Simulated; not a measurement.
# Calculations on CuO

### Relaxation

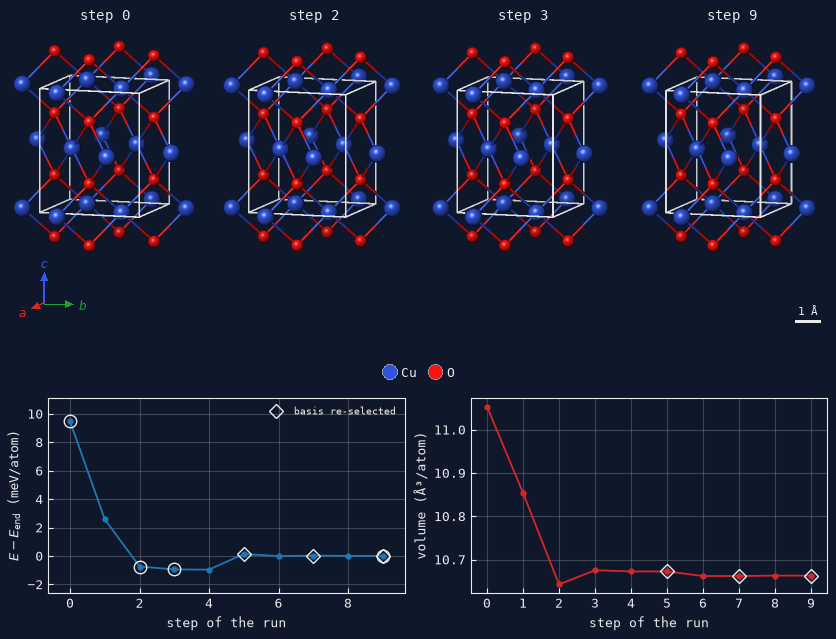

Frames of a relaxation of crystalline CuO (set up in Cccm), marked on the history of the run. Style: ball-and-stick. Shown: the conventional cell (2 times the calculation's cell), slightly off an axis. Lengths and directions refer to the drawn axes.

These are results of DFT PBEsol, scalar-relativistic, plane waves, PAW, not measurements.

Input file:
```yaml
crystal:
  lattice:
    - [1.990968, -2.15355, 0.0]
    - [1.990968, 2.15355, 0.0]
    - [0.0, 0.0, 5.155928]
  atoms:
    - { symbol: Cu, position: [0.0, 0.5, 0.0] }
    - { symbol: Cu, position: [0.5, 0.0, 0.5] }
    - { symbol: O, position: [0.5, 0.5, 0.25] }
    - { symbol: O, position: [0.5, 0.5, 0.75] }
basis:
  ecutwfc: 420
kpoints:
  mp_grid: { grid: [14, 14, 8] }
hamiltonian:
  xc: pbesol
scf:
  occupations: { method: gaussian, width: 0.1 }
output:
  forces: true
  stress: true
  eigenvalues: true
relax:
  adjacent_minimum: "off"
  f_tol: 0.005
  max_steps: 80
  cell: { stress_tol: 0.05 }
```

Launched with:
```bash
dft run input.yaml --threads 1 --pin off --max-ram 2560MiB --backend cpu --events-out ev --progress --plain --runs-dir out
```

Describe the path.

The energy falls by 9.5 meV per atom in 6 accepted moves (9 points after the start). All forces vanish by symmetry, so only the cell relaxes. Pressure: −6.05 GPa at the start and 0.00 GPa at the end. At 3 points the geometry stayed and the basis and grid were re-selected for the new cell (energy shift of 1.1 meV per atom at most each time). The atoms keep their places relative to the cell (all moves are under 0.005 Å). The drawn cell changes as follows: a 3.982 → 4.085 Å (+2.6 %), b 4.307 → 4.101 Å (−4.8 %), c 5.156 → 5.092 Å (−1.2 %); the volume changes by −3.5 %. Some distances before and after: Cu1–O3 1.952 → 1.927 Å. Bond angles that change, for instance: Cu1–O4–Cu2 118.7° → 116.0°, Cu1–O4–Cu2 113.1° → 115.7°. The space group stays Cccm (No. 66). From step 0 to 2: volume −3.7 %, energy −10.2 meV per atom. From step 2 to 3: volume +0.3 %, energy −0.2 meV per atom. From step 3 to 9: volume −0.1 %, energy +0.9 meV per atom.

### Relaxation

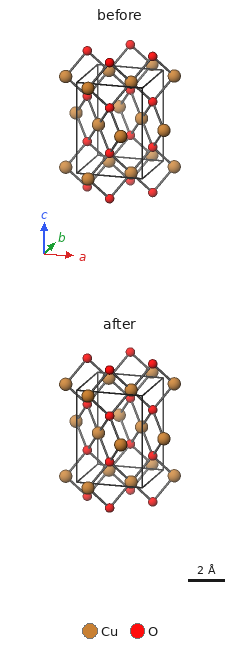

The structure of crystalline CuO (set up in Cccm) before (top) and after (bottom) a relaxation, at one scale.

Style: ball-and-stick. Shown: the cell of the calculation, slightly off an axis.

Case: biaxial strain in the a-b plane of -6.0 %; c and atoms relaxed.

Computed with DFT PBEsol, scalar-relativistic, plane waves, PAW. Settings: plane-wave cutoff 420 eV; k-point mesh 10 × 10 × 8; occupations gaussian; smearing width 0.1 eV; no spin polarisation; cell relaxed at fixed a, b, gamma; force threshold 0.008 eV/Å; at most 40 steps.

Question: What changed between the two?

Answer: No atom moves by more than 0.005 Å relative to the cell. The drawn cell changes as follows: a unchanged at 3.840 Å, b unchanged at 3.855 Å, c 5.276 → 5.348 Å (+1.4 %); the volume changes by +1.4 %. Near-neighbour distances that change, for instance: Cu–O 1.895 → 1.907 Å. The space group stays Cccm (No. 66). After 4 accepted moves (6 points after the start) the energy has fallen by 21.2 meV per cell of the calculation. All forces vanish by symmetry, so only the cell relaxes. Pressure: 12.55 GPa at the start and 8.58 GPa at the end. At 2 points the geometry stayed and the basis and grid were re-selected for the new cell (energy shift of 5.3 meV per cell of the calculation at most each time).

### Series

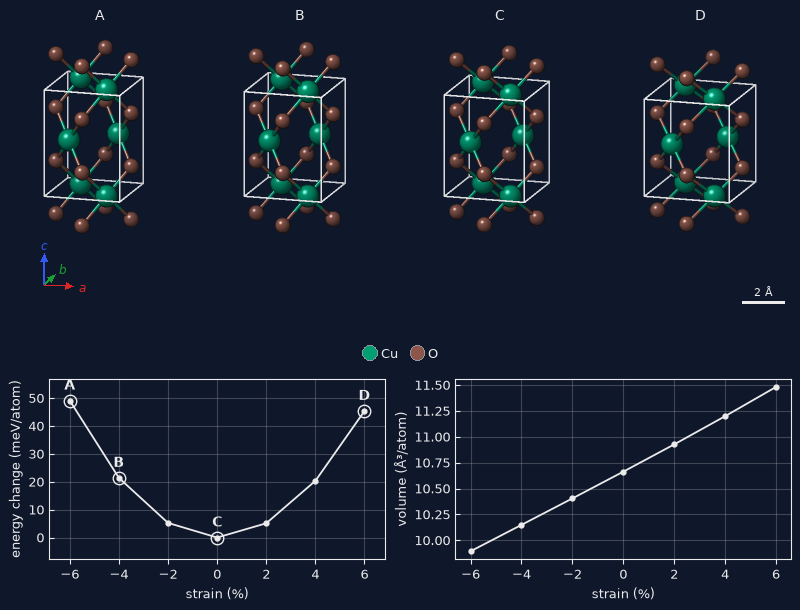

Members of a series of calculations on a crystal of CuO (set up in Cccm), marked on the first curve. The picture is a ball-and-stick view of the cell of the calculation, seen slightly off an axis.

Method: DFT PBEsol, scalar-relativistic, plane waves, PAW. Set-up: plane-wave cutoff 420 eV; k-point mesh 10 × 10 × 8; occupations gaussian; smearing width 0.1 eV; no spin polarisation.

Which kind of strain is it, and how does the structure respond?

Answer. Biaxial strain in the a–b plane, c and atoms relaxed. A (strain −6.0 %): energy change 49.1 meV/atom, volume 9.89 Å³ per atom. B (strain −4.0 %): energy change 21.4 meV/atom, volume 10.15 Å³ per atom. C (strain 0.0 %): energy change 0.0 meV/atom, volume 10.66 Å³ per atom. D (strain 6.0 %): energy change 45.4 meV/atom, volume 11.48 Å³ per atom. The rest compares A with D. The volume changes by +16.0 %, with a 3.840 → 4.330 Å (+12.8 %), b 3.855 → 4.347 Å (+12.8 %), c 5.348 → 4.880 Å (−8.7 %). Some distances before and after: Cu–O 1.907 → 1.960 Å.

### Scan

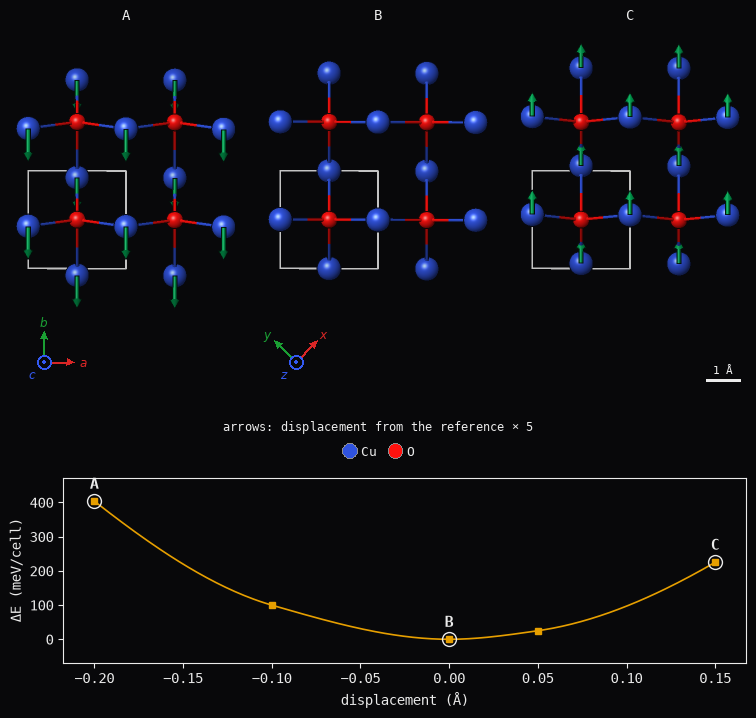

Solid CuO (Cccm): the whole Cu sublattice is shifted rigidly, along Cartesian [1 1 0], all else fixed. The lettered frames are marked on the plot. Style: ball-and-stick. Shown: the cell of the calculation, repeated 2 × 2 × 2 with one cell outlined, along the c axis. Green arrows: displacements from the reference.

All numbers below come from DFT PBEsol, scalar-relativistic, plane waves, PAW. Set-up: plane-wave cutoff 420 eV; k-point mesh 16 × 16 × 10; occupations gaussian; smearing width 0.15 eV; no spin polarisation. Energies (free energies at the smearing named) are counted from the relaxed crystal.

Q: What does the scan show?

A: The lowest computed point lies at the displacement 0.00 Å (0 meV/cell). The end points stand at 404 meV/cell (−0.20 Å) and 225 meV/cell (0.15 Å). The curvature at zero is about 20 eV/Å² per cell. At the highest point the shortest interatomic distance is 1.78 Å, against 1.93 Å in the reference. The distortion takes the space group from Cccm to Pm.

The computed points:

| displacement (Å) | ΔE (meV/cell) |
| --- | --- |
| −0.20 | 404 |
| −0.10 | 100 |
| 0.00 | 0 |
| 0.05 | 25 |
| 0.15 | 225 |

Wall time of the runs with 4 to 8 atoms in the input, where recorded: PBEsol single point (6 runs), 29 to 78 s each; PBEsol cell relaxation (7 runs), 2.5 to 11 min each. They ran on one thread of various Arm Neoverse and Intel Xeon processors. Each time covers all that its run computed. The hosts were shared with other jobs. The program was a development build.
